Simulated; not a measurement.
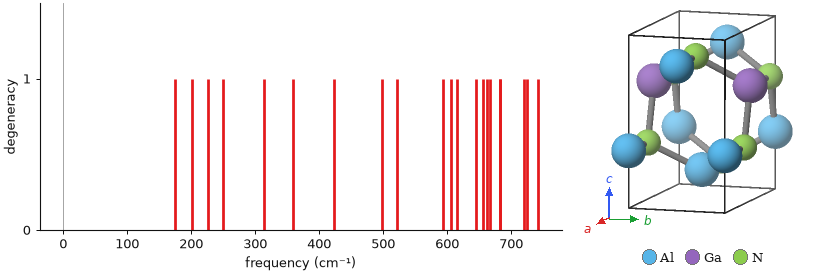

**Figure.** Zone-centre optical phonon frequencies (the three acoustic modes are left out) for Al₃GaN₄, space group Pm (No. 6). The conventional cell is drawn beside the plot.

No frequency is imaginary, so the structure is stable to these displacements (zone-boundary modes weren't tested here). The highest mode lies at 741.6 cm⁻¹ (without the field of polar modes).

How it was computed, with an electronic-structure code: harmonic phonon frequencies at the zone centre with atoms at rest in the given cell, without the long-range term of polar modes, the three translations left out, imaginary frequencies are negative; plane waves with PAW datasets, Γ-centred k mesh. Level: LDA, no spin polarisation.

wave cutoff 420 eV; k mesh 6×8×4; occupations fixed; pressure 0 GPa; phonon method linear response.

Structure:
```cif
data_structure
_symmetry_space_group_name_H-M 'P 1'
_symmetry_Int_Tables_number 1
_cell_length_a 5.0019
_cell_length_b 3.1042
_cell_length_c 5.3724
_cell_angle_alpha 90.000
_cell_angle_beta 90.033
_cell_angle_gamma 90.000
_cell_volume 83.41
loop_
_atom_site_label
_atom_site_type_symbol
_atom_site_fract_x
_atom_site_fract_y
_atom_site_fract_z
_atom_site_occupancy
Al1 Al 0.50031 0.50000 0.16735 1
Al2 Al 0.00088 0.50000 0.83477 1
Al3 Al 0.00109 0.00000 0.33172 1
Ga1 Ga 0.49931 0.00000 0.66622 1
N1 N 0.11152 0.00000 0.66635 1
N2 N 0.12243 0.50000 0.16713 1
N3 N 0.62494 0.50000 0.83988 1
N4 N 0.62312 0.00000 0.32658 1
```

Keep in mind: response not fully shown to be converged on the k mesh.

Input file:
```
crystal:
  lattice:
    - [5.001881362, 0.0, 9.94853e-05]
    - [0.0, 3.1041516237, 0.0]
    - [-0.0032252481, 0.0, 5.3723544693]
  atoms:
    - { symbol: Al, position: [0.500309542, 0.5, 0.1673460892] }
    - { symbol: Al, position: [0.0008764991, 0.5, 0.8347693182] }
    - { symbol: Al, position: [0.0010864915, 0.0, 0.3317184175] }
    - { symbol: Ga, position: [0.4993095458, 0.0, 0.6662219583] }
    - { symbol: "N", position: [0.1115185392, 0.0, 0.6663488871] }
    - { symbol: "N", position: [0.1224313889, 0.5, 0.1671289816] }
    - { symbol: "N", position: [0.6249421241, 0.5, 0.8398843099] }
    - { symbol: "N", position: [0.6231248693, 0.0, 0.3265830383] }
basis:
  ecutwfc: 420
kpoints:
  mp_grid: { grid: [6, 8, 4] }
hamiltonian:
  xc: lda
scf:
  occupations: { method: fixed }
output:
  eigenvalues: true
phonons:
  method: dfpt
  dielectric: true
  rigid_motions: translations
  eigenvectors: true
```

Run as:
```bash
dft run input.yaml --threads 4 --pin off --max-ram 12288MiB --backend cpu --events-out ev --progress --plain --runs-dir out
```

Cost: the LDA phonon run behind this took 5.5 min of wall time on 4 threads of Intel Xeon at 2.5 GHz (Skylake/Cascade Lake), with a peak memory of 1.3 GiB. The host was shared with other jobs. The program was a development build.
